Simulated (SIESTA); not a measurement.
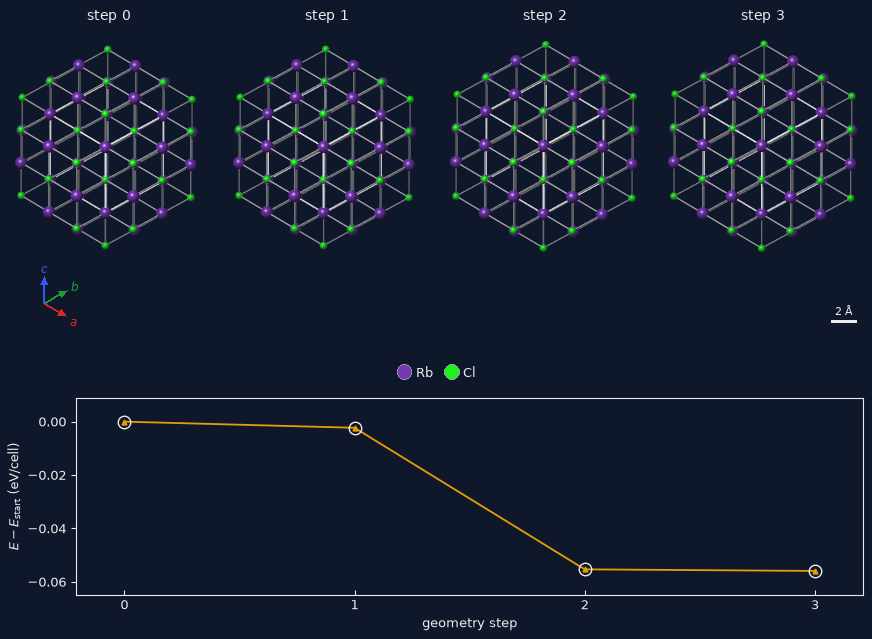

Frames of a relaxation of a crystal of RbCl (set up in Fm-3m), marked on the history of the run. A ball-and-stick model of the conventional cell (4 times the calculation's cell), seen from a free direction. Lengths and directions refer to the drawn axes.

The run lets cell and atoms move.

All numbers below come from SIESTA 5.4.2, Kohn-Sham DFT of a periodic cell, xPBE, spin-orbit coupling, PseudoDojo 0.4 standard NC, numerical atomic orbitals.

Input file:
```
SystemName                      RbCl
SystemLabel                     RbCl
NumberOfSpecies                 2
NumberOfAtoms                   2
%block ChemicalSpeciesLabel
  1  37 Rb
  2  17 Cl
%endblock ChemicalSpeciesLabel

LatticeConstant                 1.0 Ang
%block LatticeVectors
     0.0000000000     3.2740000000     3.2740000000
     3.2740000000     0.0000000000     3.2740000000
     3.2740000000     3.2740000000     0.0000000000
%endblock LatticeVectors
AtomicCoordinatesFormat         Fractional
%block AtomicCoordinatesAndAtomicSpecies
     0.0000000000     0.0000000000     0.0000000000  1  Rb
     0.5000000000     0.5000000000     0.5000000000  2  Cl
%endblock AtomicCoordinatesAndAtomicSpecies

%block kgrid.MonkhorstPack
    5   0   0  0.0
    0   5   0  0.0
    0   0   5  0.0
%endblock kgrid.MonkhorstPack
%block XC.Mix
  2
  GGA LIBXC-00-GGA_X_XPBE 1.0 0.0
  GGA LIBXC-00-GGA_C_XPBE 0.0 1.0
%endblock XC.Mix
PAO.BasisSize                   TZP
PAO.EnergyShift                 0.002 Ry
Mesh.Cutoff                     1200 Ry
Spin                            spin-orbit
%block DM.InitSpin
    1   0.501    54.74    45.00
    2   0.000     0.00     0.00
%endblock DM.InitSpin
WriteOrbMom                     true
OccupationFunction              FD
ElectronicTemperature           0.05 eV
MaxSCFIterations                200
SCF.MustConverge                false
SCF.Mixer.Method                Pulay
SCF.Mixer.Weight                0.1
SCF.Mixer.History               10
SCF.DM.Tolerance                5.0e-05
SCF.H.Tolerance                 1.0e-03 eV
WriteForces                     true
Charge.Mulliken                 end
MD.TypeOfRun                    Broyden
MD.Steps                        40
MD.MaxForceTol                  0.01 eV/Ang
MD.MaxDispl                     0.1 Ang
WriteCoorStep                   true
AtomCoorFormatOut               Fractional
MD.VariableCell                 true
MD.MaxStressTol                 0.05 GPa
%block PAO.Basis
  Rb 4
  n=4 0 1
    4.334
  n=5 0 3
    9.500 0.000 0.000
  n=4 1 1
    5.328
  n=5 1 1
    9.500
%endblock PAO.Basis
```

Launched with:
```bash
siesta < RbCl.fdf > RbCl.out 2>&1
```

**What happens along the run?**

The atoms keep their places relative to the cell (all moves are under 0.005 Å). Cell: a = b = c 6.548 → 6.816 Å (+4.1 %). Volume +12.8 %. Near-neighbour distances that change, for instance: Cl–Rb 3.274 → 3.408 Å. The space group stays Fm-3m (No. 225). The energy falls by 55.9 meV per cell of the calculation in 3 geometry steps. All forces vanish by symmetry, so only the cell relaxes. Pressure: 2.24 GPa at the start and 0.02 GPa at the end. The run took 5.6 min on 1 thread of Arm Neoverse V1, on a shared host, peak memory 0.56 GiB. From step 0 to 1: volume +0.2 %, energy −2.3 meV per cell of the calculation. From step 1 to 2: volume +11.1 %, energy −53.0 meV per cell of the calculation. From step 2 to 3: volume +1.3 %, energy −0.6 meV per cell of the calculation.

| step | E − E(0), meV/atom | pressure, GPa | volume, Å³/atom |
| --- | --- | --- | --- |
| 0 | 0.00 | 2.24 | 35.094 |
| 1 | -1.15 | 2.18 | 35.179 |
| 2 | -27.65 | 0.18 | 39.085 |
| 3 | -27.95 | 0.02 | 39.578 |
